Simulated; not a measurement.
System: HfO₂, space group P4_2/nmc (No. 137).

Structure:
```yaml
crystal:
  lattice:
    - [3.55802, 0.00000, 0.00000]
    - [0.00000, 3.55802, 0.00000]
    - [0.00000, 0.00000, 5.17186]
  atoms:
    - { symbol: Hf, position: [0.50000, 0.50000, 0.50000] }
    - { symbol: Hf, position: [0.00000, 0.00000, 0.00000] }
    - { symbol: O, position: [0.00000, 0.50000, 0.69721] }
    - { symbol: O, position: [0.50000, 0.00000, 0.80279] }
    - { symbol: O, position: [0.50000, 0.00000, 0.30279] }
    - { symbol: O, position: [0.00000, 0.50000, 0.19721] }
```

Calculation: one atom of a crystal moved along a line, all else fixed, by plane-wave density functional theory with PAW datasets, free energies less that of the undisturbed cell, pressure positive in compression; scalar-relativistic. Level: PBE, no spin polarisation.

wave cutoff 420 eV; k mesh 6×6×6; occupations Gaussian; smearing width 0.05 eV; k shift (0, 0, 0) (mesh steps); start as given; moved atom 1; direction (−0.8675, 0, 0.4974) (Cartesian unit vector).

Describe the result: the energy change, force along the direction (sum over moved atoms), pressure and gap on the k mesh against displacement. The displacement takes the values −0.600, −0.450, −0.300, −0.150, 0.000, 0.150, 0.300, 0.450, 0.525, 0.600 Å.

The energy rises on both sides of the starting structure, which is therefore the lowest of these points. The energy change is 2.49 eV/cell at displacement −0.600 Å and 7.56 eV/cell at 0.600 Å; the lowest computed point is at displacement 0.000 Å (0.00 eV/cell). The force along the direction (sum over moved atoms) falls from 10.7 eV/Å at displacement −0.600 Å to −41.5 eV/Å at 0.600 Å, and changes sign near 0.00 Å. The pressure goes from 31.7 GPa at displacement −0.600 Å to 53.9 GPa at 0.600 Å, not monotonically, with a low of 10.0 GPa at 0.000 Å. The gap on the k mesh stays open and runs from 3.400 eV at displacement −0.600 Å to 2.873 eV at 0.600 Å, with its largest value, 4.771 eV, at 0.000 Å.

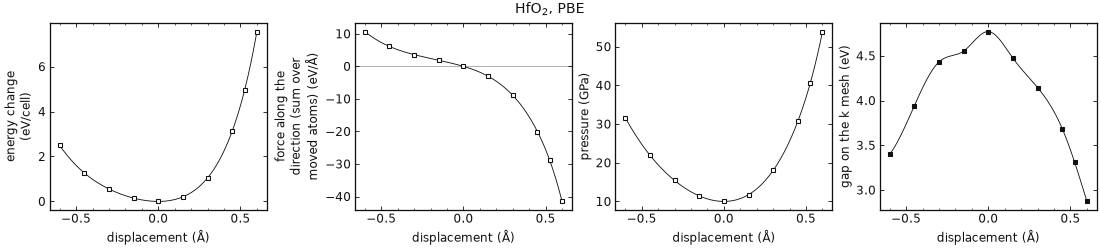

Keep in mind: atoms far too close at some points of the scan; reference crystal is not relaxed.

Timing: 10 of the runs behind this (PBE single point; inputs of 6 atoms) took 3.5 to 31 s of wall time each (median 20 s), on 2 threads of Arm Neoverse V1 or Intel Xeon at 2.5 GHz (Skylake/Cascade Lake). Launch command: `dft run input.yaml --threads 2 --pin off --max-ram 5120MiB --backend cpu --events-out ev --progress --plain --runs-dir out`. The hosts were shared, and the program was a development build.
